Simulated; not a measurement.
Consider Si3Ru5.

Input

```
crystal:
  lattice:
    - [5.24660169, 0.0, 0.0]
    - [0.0, 9.78204393, 0.0]
    - [0.0, 0.0, 4.02254334]
  atoms:
    - { symbol: Si, position: [0.0, 0.0, 0.0] }
    - { symbol: Si, position: [0.5, 0.5, 0.0] }
    - { symbol: Si, position: [0.37025099, 0.86361478, 0.5] }
    - { symbol: Si, position: [0.62974901, 0.13638522, 0.5] }
    - { symbol: Si, position: [0.87025099, 0.63638522, 0.5] }
    - { symbol: Si, position: [0.12974901, 0.36361478, 0.5] }
    - { symbol: Ru, position: [0.0, 0.5, 0.0] }
    - { symbol: Ru, position: [0.5, 0.0, 0.0] }
    - { symbol: Ru, position: [0.15747247, 0.77305231, 0.0] }
    - { symbol: Ru, position: [0.84252753, 0.22694769, 0.0] }
    - { symbol: Ru, position: [0.65747247, 0.72694769, 0.0] }
    - { symbol: Ru, position: [0.34252753, 0.27305231, 0.0] }
    - { symbol: Ru, position: [0.33414461, 0.60942145, 0.5] }
    - { symbol: Ru, position: [0.66585539, 0.39057855, 0.5] }
    - { symbol: Ru, position: [0.83414461, 0.89057855, 0.5] }
    - { symbol: Ru, position: [0.16585539, 0.10942145, 0.5] }
basis:
  ecutwfc: 500
kpoints:
  mp_grid: { grid: [8, 4, 10] }
hamiltonian:
  xc: r2scan
scf:
  occupations: { method: gaussian, width: 0.1 }
output:
  forces: true
  stress: true
  eigenvalues: true
  write_density: true
  write_potential: true
  elf: true
  volumetric_format: npy
relax:
  adjacent_minimum: "off"
  f_tol: 0.01
  max_steps: 80
  cell: { stress_tol: 0.05 }
```

Launched as:

```sh
dft run input.yaml --threads 4 --pin off --max-ram 10240MiB --backend cpu --events-out ev --progress --plain --runs-dir out
```

Below, planes, directions and counts refer to the conventional cell (a = 5.23 Å, b = 9.78 Å, c = 4.02 Å, α = 90.00°, β = 90.00°, γ = 90.00°).

The fields are those of the relaxed geometry.

Space group Pbam; a cell that goes back to a database of computed crystals (as listed there, or changed since), not necessarily the ambient phase; started from the database_55 prototype, which need not be the ambient phase; computed without spin polarisation.

Method: DFT r2SCAN, scalar-relativistic, plane waves, PAW.

What can the converged valence pseudo-density and electron localisation function tell about the bonding?

Answer. Si–Ru (2.51 Å): the density is about 0.46 e/Å³ at the midpoint; the ELF peaks at about 0.65 in the valence shell of Si, 0.9 Å from its nucleus, and is about 0.40 at the midpoint.

Metal or insulator at this level of theory?

Answer. It is gapless in this calculation (a metal or semimetal).

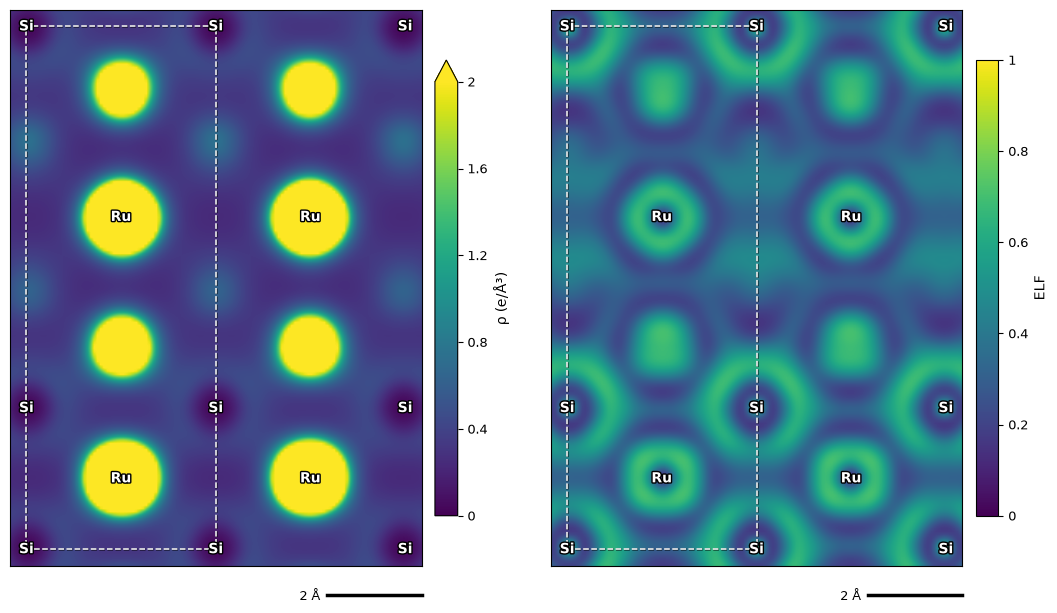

Computed valence pseudo-density and electron localisation function on the (110) plane of the conventional cell, in this order. Atoms just off the plane (Ru, 0.5 Å away) can leave unmarked features too.

In a PAW calculation such maps are meaningful between the atoms, not at the nuclei.

Cost: the r2SCAN cell relaxation behind this (16 atoms in its input) needed 3.3 min of wall time on 4 threads of Intel Xeon 6975P-C (Granite Rapids), with a peak memory of 2.6 GiB. The host was shared with other jobs. The program was a development build.
